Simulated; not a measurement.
# CoO: geometry relaxation (part 3 of 3)

The same run, continued: CoO (slab, 8 atoms in the cell); DFT PBE, scalar-relativistic, plane waves, PAW, spin-polarised; cutoff 420 eV, 10×10×1 k-mesh, Gaussian smearing of 0.1 eV, collinear spins. The structure derives from an entry of the Crystallography Open Database. The input holds or restrains some coordinates. It belongs to a series of runs on one base structure; here: clean slab, lower half held.

Geometry of the input (Å; fractional positions):
```
3.0160  0.0000  0.0000
0.0000  3.0160  0.0000
0.0000  0.0000  23.3217
Co 0.5000  0.5000  0.3645
O  0.0000  0.0000  0.3645
Co 0.0000  0.0000  0.4548
O  0.5000  0.5000  0.4548
Co 0.5000  0.5000  0.5452
O  0.0000  0.0000  0.5452
Co 0.0000  0.0000  0.6355
O  0.5000  0.5000  0.6355
```

### Output, continued
```
  k-point 2 ↑: bands = ["-94.5415", "-94.4827", "-94.4670", "-94.3822", "-58.0227", "-57.9825", "-57.8587", "-57.8515", "-57.7956", "-57.7880", "-57.7240", "-57.6432", "-57.6362", "-57.6262", "-57.6192", "-57.3948", "-17.4261", "-16.8353", "-16.4788", "-16.2540", "-4.5886", "-4.0720", "-3.2414", "-3.2243", "-2.9285", "-2.8451", "-2.7559", "-2.5844", "-2.5571", "-2.4048", "-2.2907", "-2.0691", "-0.7205", "-0.6277", "-0.5746", "-0.5713", "-0.4270", "-0.2807", "-0.2348", "-0.0296", "0.0407", "0.1479", "0.1999", "0.4856", "0.5183", "0.8239", "0.9024", "1.0141", "1.0145", "1.1473", "1.2462", "1.6633", "4.6046", "4.8159", "6.1995", "7.0684", "7.3265", "8.2453", "8.2480", "9.3134", "10.1086", "10.9970", "11.7096"]
  k-point 20 ↓: bands = ["-91.4617", "-91.4031", "-91.3970", "-91.3931", "-54.9660", "-54.8553", "-54.7814", "-54.7814", "-54.7688", "-54.7688", "-54.7532", "-54.7532", "-54.7124", "-54.7124", "-54.7030", "-54.6846", "-16.1034", "-15.6464", "-15.4943", "-15.4257", "-3.7770", "-3.7770", "-3.1717", "-3.1717", "-2.5285", "-2.4942", "-2.4942", "-1.8107", "-1.6754", "-1.6754", "-0.9748", "-0.8196", "0.5223", "0.5223", "1.3451", "1.3451", "2.3322", "2.3322", "2.4579", "2.4958", "2.5905", "2.6994", "2.8056", "2.8056", "2.9186", "3.0587", "3.2376", "3.2911", "3.4548", "3.5387", "3.8599", "3.9318", "8.4424", "8.4663", "9.7646", "10.3892", "12.1364", "12.1364", "12.4565", "12.4565", "13.0636", "13.0636", "13.3282"]
--- Relaxed structure (7 steps of the walk, 7 accepted, 0 SCFs on fresh bases) ---
  F+E_penalty+E_count = -22767.77009705 eV   max|allowed force component| = 1.044e-2 eV/Å
  atoms:
    - { symbol: Co, position: [0.5, 0.5, 0.36446664809999996] }
    - { symbol: O, position: [0.0, 0.0, 0.36446664809999996] }
    - { symbol: Co, position: [0.0, 0.0, 0.45482221599999995] }
    - { symbol: O, position: [0.5, 0.5, 0.45482221599999995] }
    - { symbol: Co, position: [0.5, 0.5, 0.5533447323550011] }
    - { symbol: O, position: [-1.6313490238512052e-34, 0.0, 0.5446539717669108] }
    - { symbol: Co, position: [-2.3347747497320003e-34, 0.0, 0.631919631917414] }
    - { symbol: O, position: [0.5, 0.5, 0.6408706701736199] }
--- Löwdin populations: 8 sites ---
  site symbol       q [e]    m [muB]
     0     Co     15.9096     2.5193
     1      O      6.9660     0.3747
     2     Co     15.8725     2.5883
     3      O      6.9755     0.4525
     4     Co     15.9375     2.5314
     5      O      6.9654     0.4598
     6     Co     15.9152     2.5169
     7      O      6.9515     0.4135
  spilling = 0.005508 (of n_electrons = 92.000000)
```

### File populations.tsv
```
# site	symbol	l	j	q_up	q_dn
# orbitals = lowdin
# n_electrons = 92.000000
# spilling = 0.005508
0	Co	0_3S	-	0.997350	0.997440
0	Co	0_4S	-	0.257662	0.219005
0	Co	1_3P	-	2.999303	2.998704
0	Co	2_3D	-	4.960159	2.480010
1	O	0_2S	-	0.944102	0.911643
1	O	1_2P	-	2.726260	2.384011
2	Co	0_3S	-	0.996451	0.996544
2	Co	0_4S	-	0.255191	0.238490
2	Co	1_3P	-	2.999275	2.998713
2	Co	2_3D	-	4.979446	2.408359
3	O	0_2S	-	0.946400	0.904715
3	O	1_2P	-	2.767605	2.356822
4	Co	0_3S	-	0.996273	0.996345
4	Co	0_4S	-	0.254687	0.237795
4	Co	1_3P	-	2.999157	2.998583
4	Co	2_3D	-	4.984359	2.470349
5	O	0_2S	-	0.943354	0.898400
5	O	1_2P	-	2.769228	2.354427
6	Co	0_3S	-	0.996930	0.997031
6	Co	0_4S	-	0.249837	0.218509
6	Co	1_3P	-	2.999184	2.998555
6	Co	2_3D	-	4.970115	2.485022
7	O	0_2S	-	0.944933	0.913540
7	O	1_2P	-	2.737577	2.355430
```

### Trajectory as extended XYZ (Å, eV, eV/Å), 7 frames, from step=1 to step=7
```
8
Lattice="3.0160 0.0000 0.0000 0.0000 3.0160 0.0000 0.0000 0.0000 23.3217" Properties=species:S:1:pos:R:3:forces:R:3 step=1 energy=-22767.72225
Co    1.5080    1.5080    8.5000    0.0000   0.0000   0.2638
O     0.0000    0.0000    8.5000    0.0000   0.0000  -0.1490
Co    0.0000    0.0000   10.6073    0.0000   0.0000  -0.1973
O     1.5080    1.5080   10.6073    0.0000   0.0000  -0.0757
Co    1.5080    1.5080   12.7145    0.0000   0.0000   0.1974
O     0.0000    0.0000   12.7145    0.0000   0.0000   0.0757
Co    0.0000    0.0000   14.8217    0.0000   0.0000  -0.2637
O     1.5080    1.5080   14.8217    0.0000   0.0000   0.1489
8
Lattice="3.0160 0.0000 0.0000 0.0000 3.0160 0.0000 0.0000 0.0000 23.3217" Properties=species:S:1:pos:R:3:forces:R:3 step=2 energy=-22767.72847
Co    1.5080    1.5080    8.5000    0.0000   0.0000   0.2783
O     0.0000    0.0000    8.5000    0.0000   0.0000  -0.1534
Co    0.0000    0.0000   10.6073    0.0000   0.0000  -0.2267
O     1.5080    1.5080   10.6073    0.0000   0.0000  -0.0377
Co    1.5080    1.5080   12.7253    0.0000   0.0000   0.1928
O     0.0000    0.0000   12.7149    0.0000   0.0000   0.0691
Co    0.0000    0.0000   14.8123    0.0000   0.0000  -0.2346
O     1.5080    1.5080   14.8349    0.0000   0.0000   0.1123
8
Lattice="3.0160 0.0000 0.0000 0.0000 3.0160 0.0000 0.0000 0.0000 23.3217" Properties=species:S:1:pos:R:3:forces:R:3 step=3 energy=-22767.74804
Co    1.5080    1.5080    8.5000    0.0000   0.0000   0.4236
O     0.0000    0.0000    8.5000    0.0000   0.0000  -0.2028
Co    0.0000    0.0000   10.6073    0.0000   0.0000  -0.4522
O     1.5080    1.5080   10.6073    0.0000   0.0000   0.1802
Co    1.5080    1.5080   12.8414    0.0000   0.0000  -0.0643
O     0.0000    0.0000   12.7184    0.0000   0.0000  -0.5123
Co    0.0000    0.0000   14.6754    0.0000   0.0000   0.3661
O     1.5080    1.5080   14.8660    0.0000   0.0000   0.2619
8
Lattice="3.0160 0.0000 0.0000 0.0000 3.0160 0.0000 0.0000 0.0000 23.3217" Properties=species:S:1:pos:R:3:forces:R:3 step=4 energy=-22767.76465
Co    1.5080    1.5080    8.5000    0.0000   0.0000   0.4746
O     0.0000    0.0000    8.5000    0.0000   0.0000  -0.2372
Co    0.0000    0.0000   10.6073    0.0000   0.0000  -0.3883
O     1.5080    1.5080   10.6073    0.0000   0.0000   0.1764
Co    1.5080    1.5080   12.9044    0.0000   0.0000   0.1436
O     0.0000    0.0000   12.7129    0.0000   0.0000   0.0100
Co    0.0000    0.0000   14.7400    0.0000   0.0000   0.0715
O     1.5080    1.5080   14.9882    0.0000   0.0000  -0.2516
8
Lattice="3.0160 0.0000 0.0000 0.0000 3.0160 0.0000 0.0000 0.0000 23.3217" Properties=species:S:1:pos:R:3:forces:R:3 step=5 energy=-22767.76976
Co    1.5080    1.5080    8.5000    0.0000   0.0000   0.4849
O     0.0000    0.0000    8.5000    0.0000   0.0000  -0.2433
Co    0.0000    0.0000   10.6073    0.0000   0.0000  -0.3659
O     1.5080    1.5080   10.6073    0.0000   0.0000   0.1569
Co    1.5080    1.5080   12.9079    0.0000   0.0000   0.0039
O     0.0000    0.0000   12.7123    0.0000   0.0000  -0.0222
Co    0.0000    0.0000   14.7505    0.0000   0.0000  -0.0437
O     1.5080    1.5080   14.9472    0.0000   0.0000   0.0292
8
Lattice="3.0160 0.0000 0.0000 0.0000 3.0160 0.0000 0.0000 0.0000 23.3217" Properties=species:S:1:pos:R:3:forces:R:3 step=6 energy=-22767.76993
Co    1.5080    1.5080    8.5000    0.0000   0.0000   0.5011
O     0.0000    0.0000    8.5000    0.0000   0.0000  -0.2499
Co    0.0000    0.0000   10.6073    0.0000   0.0000  -0.3802
O     1.5080    1.5080   10.6073    0.0000   0.0000   0.1449
Co    1.5080    1.5080   12.9187    0.0000   0.0000  -0.0336
O     0.0000    0.0000   12.7065    0.0000   0.0000  -0.0135
Co    0.0000    0.0000   14.7390    0.0000   0.0000   0.0254
O     1.5080    1.5080   14.9533    0.0000   0.0000   0.0058
8
Lattice="3.0160 0.0000 0.0000 0.0000 3.0160 0.0000 0.0000 0.0000 23.3217" Properties=species:S:1:pos:R:3:forces:R:3 step=7 energy=-22767.77010
Co    1.5080    1.5080    8.5000    0.0000   0.0000   0.4915
O     0.0000    0.0000    8.5000    0.0000   0.0000  -0.2453
Co    0.0000    0.0000   10.6073    0.0000   0.0000  -0.4016
O     1.5080    1.5080   10.6073    0.0000   0.0000   0.1470
Co    1.5080    1.5080   12.9050    0.0000   0.0000   0.0087
O     0.0000    0.0000   12.7023    0.0000   0.0000   0.0104
Co    0.0000    0.0000   14.7375    0.0000   0.0000  -0.0028
O     1.5080    1.5080   14.9462    0.0000   0.0000  -0.0079
```

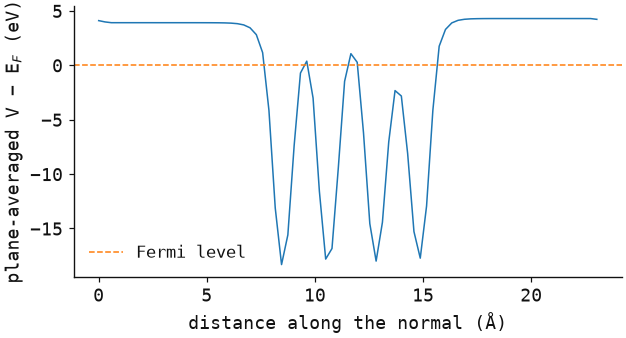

*Plane average of the electrostatic potential energy of an electron across the cell, from the Fermi level.*

The vacuum level lies 4.29 eV above the Fermi level on the upper side and 3.91 eV on the lower.

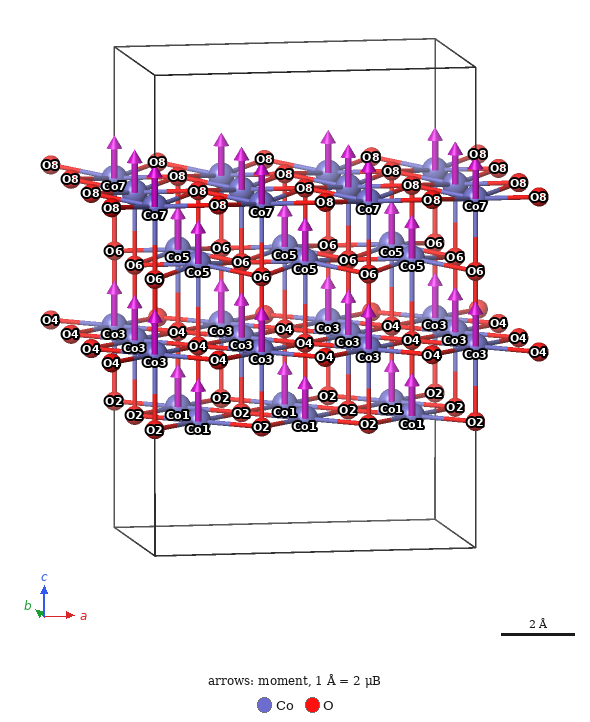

*Magnetic moments of the sites as pink arrows (ball-and-stick view of the 3 × 2 repeat of the cell, with the vacuum cut short, seen slightly off an axis; bonded neighbours outside the cell are drawn too; atoms are numbered from 1 in the order of the input); small moments hardly show. The run is collinear, so the axis drawn is arbitrary.*

Site moments: Co3 (2.55 μB); Co5 (2.47 μB); Co1 (2.42 μB); Co7 (2.41 μB); O4, O6 (0.36 μB); O8 (0.32 μB); O2 (0.30 μB). They are counted near the atoms and needn't add up to the moment of the cell.

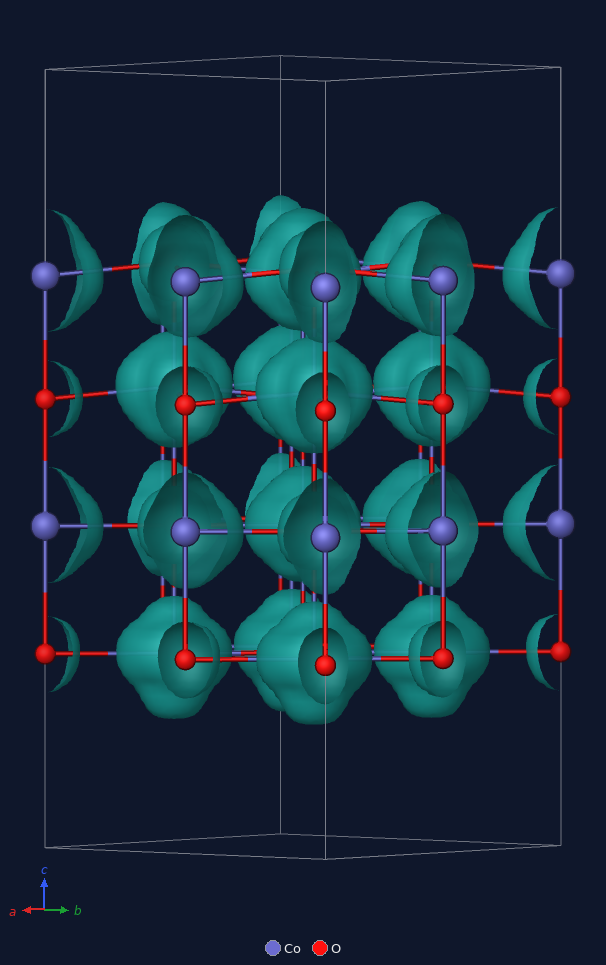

*Isosurfaces of the magnetisation density (up minus down) at +0.1 (teal) and −0.1 e/Å³ (pink), seen at an oblique angle. Sticks mark near contacts.*

The cell of the calculation (8 atoms) carries 11.8 μB net. Only one sign reaches the isovalue. The fields are those of the smooth PAW valence density.

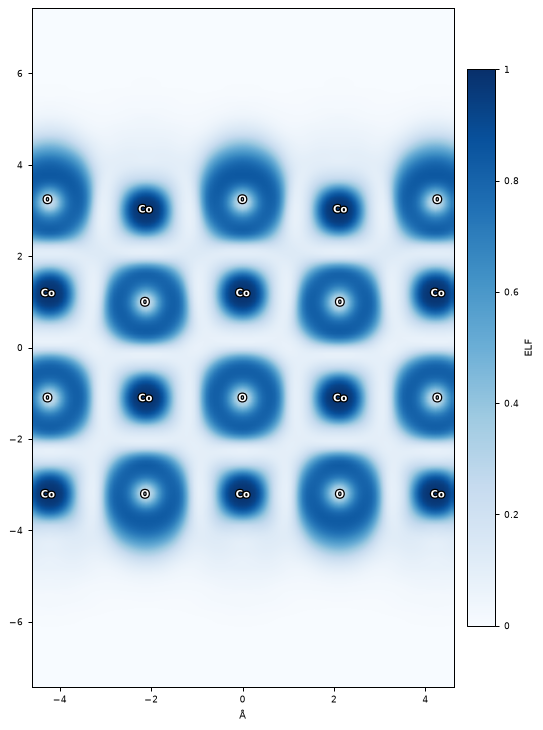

*Electron localisation function on the (110) plane of the calculation cell, a cut from vacuum to vacuum.*

Co–O (2.04 Å): the ELF is about 0.15 at the midpoint; a polar contact without a shared pair, in a metal. Co–O (2.09 Å): the ELF is about 0.15 at the midpoint (a polar contact without a shared pair, in a metal). Co–O (2.14 Å): the ELF is about 0.15 at the midpoint; no shared pair; the contact is polar. Co–O (2.30 Å): the ELF peaks at about 0.80 in the valence shell of O, 0.6 Å from its nucleus, and drops to about 0.05 between the two atoms (a polar contact without a shared pair, in a metal). The strong features right at Co lie inside the PAW spheres (semicore, d or f shells) and say nothing about bonding.

### Summary

```tsv
quantity	value
outcome	converged under the restraints of the input
electrons treated	92
free energy	−22767.7701 eV
work function, top face	4.29 eV
work function, bottom face	3.91 eV
Fermi energy	2.424 eV
gap on the k-point mesh	none (metallic)
net moment of the cell	11.85 μB
integrated absolute moment	11.93 μB
final volume	212.14 Å³
work function (upper face)	4.29 eV
largest force (length of the vector) at the end, held atoms and coordinates included	0.491 eV/Å
hardware	2 threads of Intel Xeon (Granite Rapids), 32 GiB of memory available, shared host
wall time	3.5 min (CPU time 6.7 min)
peak memory	0.8 GiB
```

The electronic state found may not be the lowest one. Warnings of the run: another magnetic order may lie lower; the exchange-correlation potential is rough where the density is thin.
